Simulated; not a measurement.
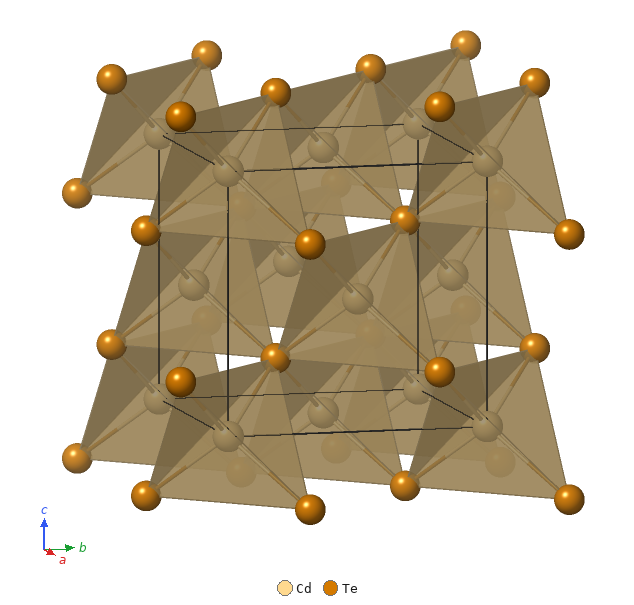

View slightly off an axis, drawn as a polyhedral model. The wireframe shows the conventional unit cell. Some atoms of the next cells are drawn as well.

CdTe, zinc blende (sphalerite type), space group F-43m (No. 216), a = 6.560 Å, b = 6.560 Å, c = 6.560 Å, α = 90.00°, β = 90.00°, γ = 90.00°. The model was built from a structure as deposited in the Crystallography Open Database. Earlier steps of the study may have refined or changed the cell and positions. An electronic-structure calculation with the program was run on it.

This one geometry was computed with an electronic-structure code (DFT, plane waves, PAW) at six levels of theory: r2SCAN0, LC-wPBE, PBE, r2SCAN, PBE with spin-orbit coupling and dielectric-dependent PBE0 (fraction 1/eps_inf of PBE). It was relaxed beforehand with r2SCAN.

> Which level gives the highest pressure at this volume, and what does that say about its equilibrium volume?

Highest: PBE (1.0 GPa), PBE with spin-orbit coupling (1.0 GPa) and dielectric-dependent PBE0 (fraction 1/eps_inf of PBE) (0.7 GPa), which points to the largest equilibrium volume. Lowest, with the smallest volume: LC-wPBE (-2.1 GPa). Levels within 0.5 GPa of each other can't be told apart.

> How does the band gap change with the level of theory?

PBE with spin-orbit coupling: a gap of 0.40 eV, direct; PBE: a gap of 0.66 eV, direct; r2SCAN: a gap of 1.16 eV, direct; dielectric-dependent PBE0 (fraction 1/eps_inf of PBE): a gap of 1.31 eV, direct; r2SCAN0: a gap of 2.46 eV, direct; LC-wPBE: a gap of 6.01 eV, direct.

> Collect the results in a table.

| level | cutoff (eV) | k-mesh of the run's cell | gap (eV) | pressure (GPa) |
| --- | --- | --- | --- | --- |
| r2SCAN0 | 500 | 4×4×4 | 2.46 | -0.4 |
| LC-wPBE | 420 | 4×4×4 | 6.01 | -2.1 |
| PBE | 420 | 6×6×6 | 0.66 | 1.0 |
| r2SCAN | 500 | 6×6×6 | 1.16 | 0.0 |
| PBE with spin-orbit coupling | 420 | 6×6×6 | 0.40 | 1.0 |
| dielectric-dependent PBE0 (fraction 1/eps_inf of PBE) | 420 | 4×4×4 | 1.31 | 0.7 |

Gaps are taken on the k-mesh, the band path or extra points of each run.

Cost: 6 timed runs behind this (inputs of 2 atoms) took 3.4 to 41 s of wall time each (median 13 s), on 2 threads of Arm Neoverse V2. Among them: PBE band structure, 3.4 s; r2SCAN single point, 3.9 s; LC-wPBE single point, 18 s; r2SCAN0 single point, 41 s. Launch command: `dft run input.yaml --threads 2 --pin off --max-ram 2211MiB --backend cpu --events-out ev --progress --plain --runs-dir out`. Each time covers all that its run computed. The hosts were shared, so the times are rough. The program was a development build.
